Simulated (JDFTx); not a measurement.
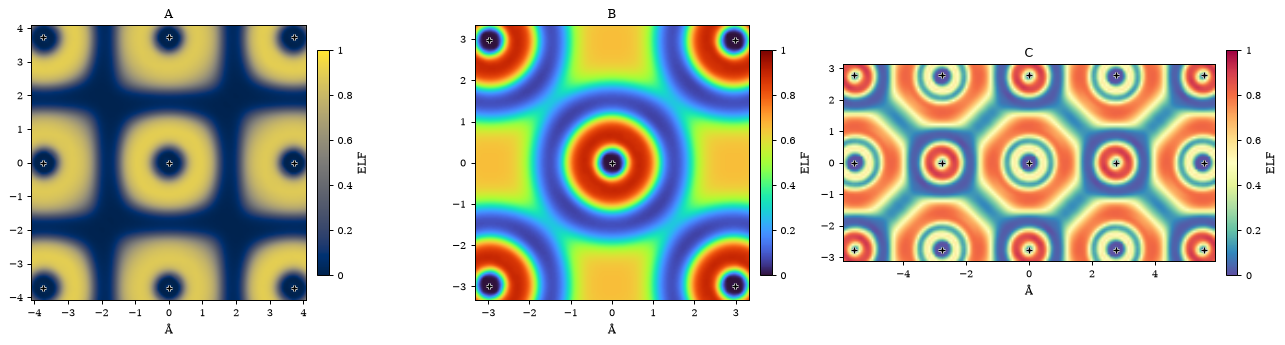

The ELF of 3 systems, each on a plane through atoms (crosses mark nuclei in the plane).

All numbers below come from Kohn-Sham DFT of a periodic cell, PBE, PseudoDojo-SR-PBE-0.5-standard (JDFTx).

System 1: Sr, the (010) plane of the conventional cell. Space group Fm-3m.

System 2: MgSe, the (001) plane of the conventional cell. Space group Fm-3m.

```
CELL_PARAMETERS angstrom
5.55791 0.00000 0.00000
0.00000 5.55791 0.00000
0.00000 0.00000 5.55791
ATOMIC_POSITIONS crystal
Se 0.50000 0.00000 0.00000
Se 0.00000 0.50000 0.00000
Se 0.00000 0.00000 0.50000
Se 0.50000 0.50000 0.50000
Mg 0.00000 0.00000 0.00000
Mg 0.50000 0.50000 0.00000
Mg 0.50000 0.00000 0.50000
Mg 0.00000 0.50000 0.50000
```

System 3: CsBr, the (001) plane of the conventional cell. Space group Fm-3m; a cell that goes back to a database of computed crystals (as listed there, or changed since), not necessarily the ambient phase.

### Which map belongs to which system?

Panel A is system 3, CsBr: the plane holds Cs and Br. Cs–Br (3.73 Å): the ELF is about 0.05 at the midpoint; a closed-shell, largely ionic contact. Panel B is system 1, Sr: the plane holds Sr. Sr–Sr (4.21 Å): the ELF is about 0.25 at the midpoint: no shared electron pair shows on this line. Panel C is system 2, MgSe: the plane holds Se and Mg. Mg–Se (2.78 Å): the ELF peaks at about 0.80 in the valence shell of Se, 1.2 Å from its nucleus, and falls to about 0.05 next to Mg: an ionic contact with no shared pair.

Timing: 3 timed runs behind this (PBE equation of state) took 53 to 96 s of wall time each, on one thread of Arm Neoverse V1 or Arm Neoverse V2. Launch command of the longest: `jdftx -c 1 -i MgSe.in -o MgSe.out`. The hosts were shared, so the times are rough.
